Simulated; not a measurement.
Single-point calculation of P

System: P (slab, 12 atoms in the cell).
Method: DFT PBE+D3(BJ), scalar-relativistic, plane waves, PAW, no spin polarisation.

The structure derives from an entry of the Crystallography Open Database.

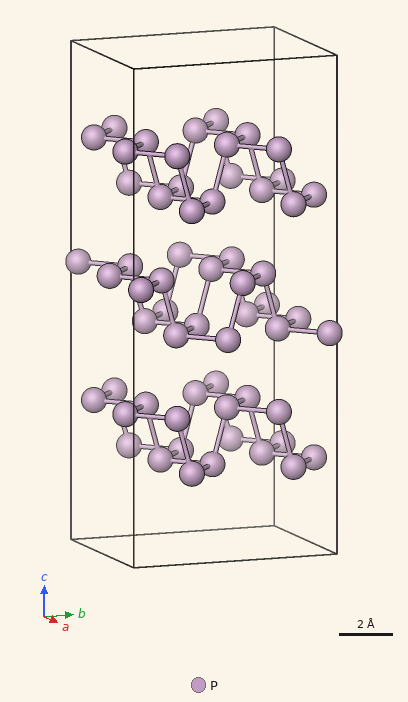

*The structure as given in the input (ball-and-stick view of the 2 × 2 repeat of the cell, with the vacuum cut short, seen slightly off an axis).*

Near neighbours in the crystal (not all of them lie inside the picture): P has 3 P at 2.23 to 2.25 Å.

Input:
```yaml
crystal:
  lattice:
    - [3.3228294168, 0.0, 0.0]
    - [0.0, 4.1648374686, 0.0]
    - [0.0, 0.0, 50.7267830404]
  atoms:
    - { symbol: P, position: [0.0, 0.5718894433, 0.3781374377] }
    - { symbol: P, position: [0.5, 0.9281105567, 0.3781374377] }
    - { symbol: P, position: [0.5, 0.0718894433, 0.4208927202] }
    - { symbol: P, position: [0.0, 0.4281105567, 0.4208927202] }
    - { symbol: P, position: [0.5, 0.5718894433, 0.4786223587] }
    - { symbol: P, position: [0.0, 0.9281105567, 0.4786223587] }
    - { symbol: P, position: [0.0, 0.0718894433, 0.5213776413] }
    - { symbol: P, position: [0.5, 0.4281105567, 0.5213776413] }
    - { symbol: P, position: [0.0, 0.5718894433, 0.5791072798] }
    - { symbol: P, position: [0.5, 0.9281105567, 0.5791072798] }
    - { symbol: P, position: [0.5, 0.0718894433, 0.6218625623] }
    - { symbol: P, position: [0.0, 0.4281105567, 0.6218625623] }
  periodic: [true, true, false]
basis:
  ecutwfc: 420
kpoints:
  mp_grid: { grid: [6, 4, 1] }
hamiltonian:
  xc: pbe
  dispersion: d3bj
scf:
  occupations: { method: gaussian, width: 0.1 }
output:
  forces: true
  stress: true
  eigenvalues: true
```

Launched with:
```bash
dft run input.yaml --threads 2 --pin off --max-ram 5120MiB --backend cpu --events-out ev --progress --plain --runs-dir out
```

What the program printed:
```
Engine: dft, x86_64-unknown-linux-gnu
Pseudopotentials: kind: paw
Pseudopotential: P, paw, valence charge 5, recommended cutoff 420 eV (normal), P.paw
Functional definition: PBE
  parameter kappa = 0.804
  parameter beta = 0.06672455060314922
  exchange = pbe_x(kappa = kappa, mu = beta*pi^2/3)
  correlation = pbe_c(beta = beta)
Crystal: 12 atoms, lattice volume = 702.010 Å³
Basis set: ecut = 420 eV, 13655 PW (Γ), exchange–correlation on 48×60×720 points (8 copies of the dense FFT grid, shifted against one another)
Bands: 42, of which v1, the nominal top of the filled ones, is band 30 counted from 1 (29 counted from 0)
Symmetry: 8 space group operations
Space group: Pmna (ITA 53), of the structure as read, at distance tolerance 8.9e-5 Å
k-points: 12 of 24
Non-local potential: P, projectors of the file, l = 0: 2, l = 1: 2, l = 2: 2
PAW form: soft (Blöchl's): semilocal exchange-correlation on the pseudo side does not see the compensation charge
PAW one-centre angular grid: P, 110 points (default); XC on 64 Gauss nodes
Initial density: superposition of atomic densities (neutral atoms: chi_scale 0, normalization atom), corrected by the library's trained network
Initial wavefunctions: pseudopotential atomic-orbital guess
Functional: x = pbe(κ = 0.804, μ = 0.2195149727645171), c = pbe(β = 0.06672455060314922)
SCF iter   1: F=—  HF=-9071.878693 eV  |F-HF|=—  |Δ(HF+E_count)|=         —  Δρ=1.51e-3  dr2=1.44e-1  ethr=1.77e-3  ⟨swp⟩=13.7  Hψ=4062  notcnv=0
preconditioner: auto → LDOS  [insulator: Δε(μ)=0.306 eV  Ē_g=9.005 eV  σ=0.100 eV  W_gap=0.97  n_scr=62 (ndim 8)  ℏωp=10.9 eV  f_vac=0.673  D(μ)=0.18/eV (n_scr^D=2)  ε∞_Penn≈2.5  β→1.0]
SCF iter   2: F=—  HF=-9071.915694 eV  |F-HF|=—  |Δ(HF+E_count)|=   3.70e-2  Δρ=2.15e-3  dr2=5.24e-1  ethr=2.41e-4  ⟨swp⟩=3.7  Hψ=1095  notcnv=0  defer=55  recentre
SCF iter   3: F=—  HF=-9071.869492 eV  |F-HF|=—  |Δ(HF+E_count)|=   4.62e-2  Δρ=6.97e-4  dr2=3.34e-2  ethr=2.41e-4  ⟨swp⟩=3.1  Hψ=784  notcnv=0  defer=55
SCF iter   4: F=—  HF=-9071.866809 eV  |F-HF|=—  |Δ(HF+E_count)|=   2.68e-3  Δρ=1.14e-4  dr2=1.44e-4  ethr=5.56e-5  ⟨swp⟩=2.4  Hψ=759  notcnv=0  defer=32
SCF iter   5: F=—  HF=-9071.866938 eV  |F-HF|=—  |Δ(HF+E_count)|=   1.30e-4  Δρ=6.13e-5  dr2=4.54e-5  ethr=2.40e-7  ⟨swp⟩=3.6  Hψ=1245  notcnv=0  defer=29
SCF iter   6: F=—  HF=-9071.867032 eV  |F-HF|=—  |Δ(HF+E_count)|=   9.37e-5  Δρ=3.99e-5  dr2=2.71e-5  ethr=7.57e-8  ⟨swp⟩=2.7  Hψ=888  notcnv=0  defer=20
SCF iter   7: F=—  HF=-9071.867024 eV  |F-HF|=—  |Δ(HF+E_count)|=   7.79e-6  Δρ=1.57e-5  dr2=3.86e-6  ethr=4.52e-8  ⟨swp⟩=2.8  Hψ=898  notcnv=0  defer=20
SCF iter   8: F=-9071.867023 eV  HF=-9071.867023 eV  |F-HF|=3.11e-8  |Δ(HF+E_count)|=   1.08e-6  Δρ=2.31e-6  dr2=4.48e-8  ethr=1.67e-10  ⟨swp⟩=17.2  Hψ=4263  notcnv=0
SCF 1 converged in 8 iterations: F = -9071.867023 eV  dr2 = 4.48e-8
  greatest PAW one-centre occupation: 0.812 electrons in one spin orbital (limit 2), on the P atom at site 6 (counted from 0), in its partial waves of l = 0
SCF converged after 8 iterations
Free energy (F): -9071.867023 eV
Harris-Foulkes:  -9071.867023 eV  (|F-HF|=3.11e-8)
Internal energy: -9071.865147 eV  (E = F + TS)
E sigma→0 (E₀):  -9071.866085 eV
Entropy (-TS):   -0.001876 eV (-0.156 meV/atom)
Fermi energy:    -4.478796 eV
--- Per-component energies (eV) ---
  E_band       = -669.882261
  E_kinetic    = 844.717051
  E_local      = -181452.055488  (includes V_loc(G=0)·N_el)
  E_nonlocal   = 407.319550
  E_hartree    = 90174.705987
  E_xc         = -737.511993
  E_vxc        = -728.855439  (∫ρ·V_xc dr)
  E_paw        = -6832.022221  (= ΣΔE_a)
  E_vpaw       = -90.394708  (= ΣTr[D̂ρ^β])
  E_aug_tail   = 0.000038  (compensation charges beyond the density's cutoff)
  E_ewald      = 88527.179758
  E_disp       = -4.197828  (pairwise vdW)
  E_smearing   = -0.001876  (= −TS)
  E_closure    = -0.000000  (closes the sum)
  Σ components = -9071.867023   (vs F -9071.867023, Δ=0.00e0)
--- Forces (eV/Å), atoms counted from 1 ---
  atom   1  P     -0.00000000     0.05836937     0.05011867
  atom   2  P     -0.00000000    -0.05836937     0.05011867
  atom   3  P      0.00000000    -0.02896595    -0.03486546
  atom   4  P      0.00000000     0.02896595    -0.03486546
  atom   5  P      0.00000000     0.00988292    -0.01028524
  atom   6  P      0.00000000    -0.00988292    -0.01028524
  atom   7  P      0.00000000     0.00988292     0.01028524
  atom   8  P      0.00000000    -0.00988292     0.01028524
  atom   9  P      0.00000000    -0.02896595     0.03486546
  atom  10  P      0.00000000     0.02896595     0.03486546
  atom  11  P     -0.00000000     0.05836937    -0.05011867
  atom  12  P     -0.00000000    -0.05836937    -0.05011867
  max |Σ_I F_I| component: 1.67e-16 eV/Å
--- 2D stress c σ (N/m, compression-positive) ---
        1.901508       0.000000       0.000000
        0.000000       0.610266       0.000000
        0.000000       0.000000       0.000000
  P = ½ c Tr σ = 1.2559 N/m
--- Band table (eV; the first three rows and the last of 12) ---
  k-point 0: bands = ["-20.4045", "-20.2136", "-20.1224", "-17.8338", "-17.4535", "-17.1976", "-13.5672", "-13.4293", "-13.3984", "-11.5172", "-10.9812", "-10.4061", "-9.8844", "-9.5246", "-9.4953", "-9.4654", "-9.1038", "-8.7837", "-8.7742", "-8.6061", "-8.5365", "-7.3286", "-7.1759", "-7.0137", "-6.7718", "-6.6976", "-6.6522", "-5.4818", "-4.7513", "-4.5802", "-4.1345", "-3.7929", "-3.7699", "-3.5238", "-3.3537", "-3.2869", "-2.3872", "-2.1097", "-2.0184", "-1.2498", "-1.0769", "-1.0074"]
  k-point 1: bands = ["-19.9964", "-19.8139", "-19.7319", "-17.9134", "-17.6793", "-17.5901", "-14.4225", "-14.2105", "-14.0540", "-12.3171", "-11.9352", "-11.7630", "-10.1342", "-9.4630", "-8.6002", "-8.4420", "-8.2841", "-8.2261", "-8.2005", "-8.0411", "-7.8909", "-7.0619", "-6.9458", "-6.8845", "-6.8306", "-6.2355", "-5.5787", "-5.2645", "-5.1845", "-5.0620", "-3.7629", "-3.1810", "-2.9871", "-2.8887", "-2.8293", "-2.8164", "-2.7527", "-2.5071", "-2.0168", "-1.8900", "-1.8638", "-1.7979"]
  k-point 2: bands = ["-18.8854", "-18.8854", "-18.7644", "-18.7644", "-18.6871", "-18.6871", "-14.1890", "-14.1890", "-13.7480", "-13.7480", "-13.3901", "-13.3901", "-9.1950", "-9.1950", "-8.2494", "-8.2494", "-7.6179", "-7.6179", "-7.5319", "-7.5319", "-7.4530", "-7.4530", "-7.2841", "-7.2841", "-5.6331", "-5.6331", "-5.3900", "-5.3900", "-5.3237", "-5.3237", "-3.0011", "-3.0011", "-2.9106", "-2.9106", "-2.8008", "-2.8008", "-2.1381", "-2.1381", "-1.8681", "-1.8681", "-1.6973", "-1.6973"]
  k-point 11: bands = ["-16.8771", "-16.8771", "-16.7666", "-16.7666", "-16.7661", "-16.7661", "-14.7872", "-14.7872", "-14.6622", "-14.6622", "-14.6590", "-14.6590", "-10.5784", "-10.5784", "-10.5596", "-10.5596", "-10.2204", "-10.2204", "-10.0464", "-10.0464", "-9.8028", "-9.8028", "-9.7427", "-9.7427", "-6.7468", "-6.7468", "-6.6753", "-6.6753", "-6.4749", "-6.4749", "-2.6512", "-2.6512", "-2.4755", "-2.4755", "-2.2331", "-2.2331", "0.2504", "0.2504", "0.2953", "0.2953", "0.3516", "0.3516"]
```

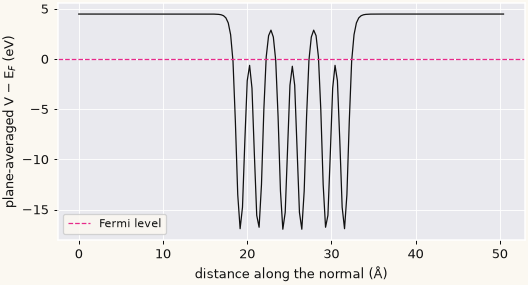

*Plane average of the electrostatic potential energy of an electron across the cell, from the Fermi level.*

The vacuum level lies 4.48 eV above the Fermi level.

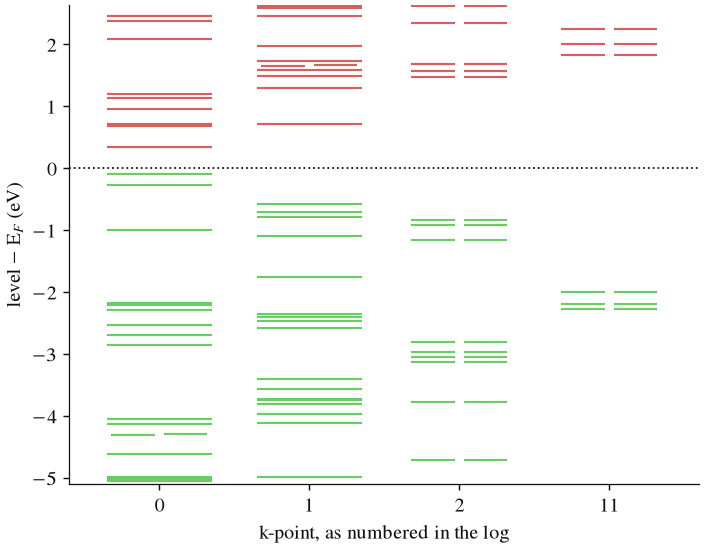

*Kohn–Sham levels near the Fermi level (dotted) at the few k-points that the log prints; levels within 0.02 eV of each other stand side by side.*

Among these points the highest filled and lowest empty levels are 0.45 eV apart; the gap on the full mesh, 0.23 eV, has an edge at a point that isn't printed.

Summary:

| quantity | value |
| --- | --- |
| outcome | converged |
| electrons treated | 60 |
| free energy | −9071.8670 eV |
| vacuum level above the Fermi level, top face | 4.48 eV |
| vacuum level above the Fermi level, bottom face | 4.48 eV |
| Fermi energy | −4.479 eV |
| gap on the k-point mesh | 0.23 eV |
| vacuum level above the Fermi level (upper face) | 4.48 eV |
| largest force (length of the vector) | 0.077 eV/Å |
| hardware | 2 threads of AMD EPYC (Zen 3), 189 GiB of memory available, shared host |
| wall time | 38 s (CPU time 65 s) |
| peak memory | 1 GiB |
